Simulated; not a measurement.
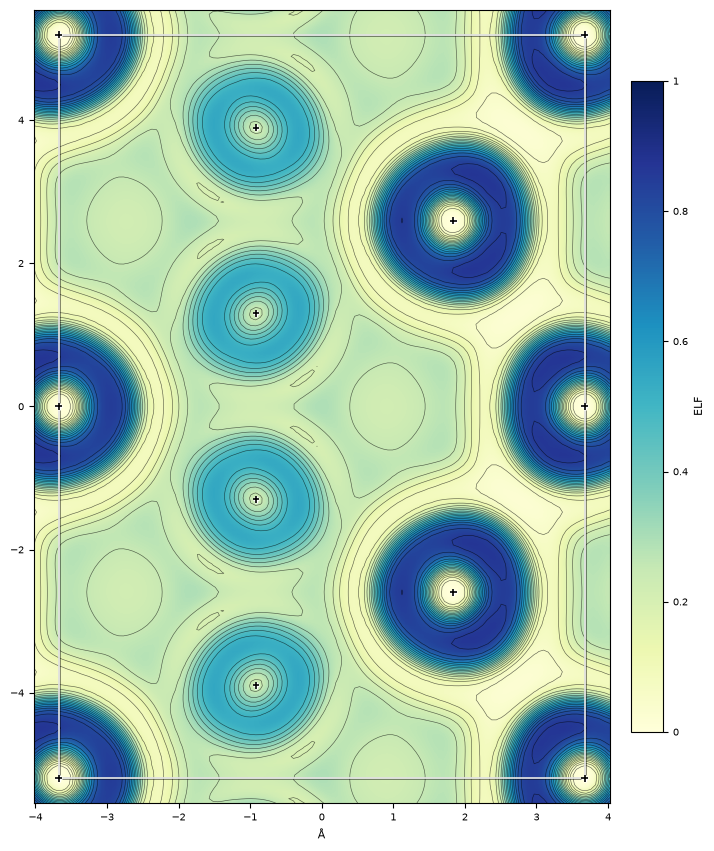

The electron localisation function on a plane through atoms (crosses mark nuclei in the plane).

Theory: DFT r2SCAN, scalar-relativistic, plane waves, PAW.

Candidates:
A. NaHg2, a = 5.09 Å, b = 5.09 Å, c = 3.24 Å, α = 90.00°, β = 90.00°, γ = 120.00°. Space group P6/mmm; computed without spin polarisation.
B. SrPd2, a = 7.35 Å, b = 7.35 Å, c = 7.35 Å, α = 90.00°, β = 90.00°, γ = 90.00°. Space group Fd-3m; computed pressure about 30 GPa in this cell.
C. Ti3C2, a = 15.12 Å, b = 5.31 Å, c = 3.06 Å, α = 90.00°, β = 90.00°, γ = 90.00°. Space group Ama2; a structure from a database of computed crystals, not necessarily the ambient phase; changed on purpose from its base cell (all C atoms moved +0.025 Å, as atom 7 towards its neighbour atom 7 (C) at 3.064 A); not relaxed (largest force 0.4 eV/Å); computed without spin polarisation.

Q: Which candidate gave the map?

A: Candidate B: SrPd2 on the (110) plane of the conventional cell, which holds Sr and Pd. Pd–Pd (2.60 Å): the ELF is about 0.20 at the midpoint; no shared electron pair shows on this line. Sr–Pd (3.05 Å): the ELF is about 0.15 at the midpoint; no localised pair shows between them.

Cost: 3 timed runs behind this (inputs of 3 to 10 atoms) needed 40 s to 2.8 min of wall time each, on 1 to 2 threads of Arm Neoverse V1 or Intel Xeon 6975P-C (Granite Rapids). The hosts were shared with other jobs. The program was a development build.
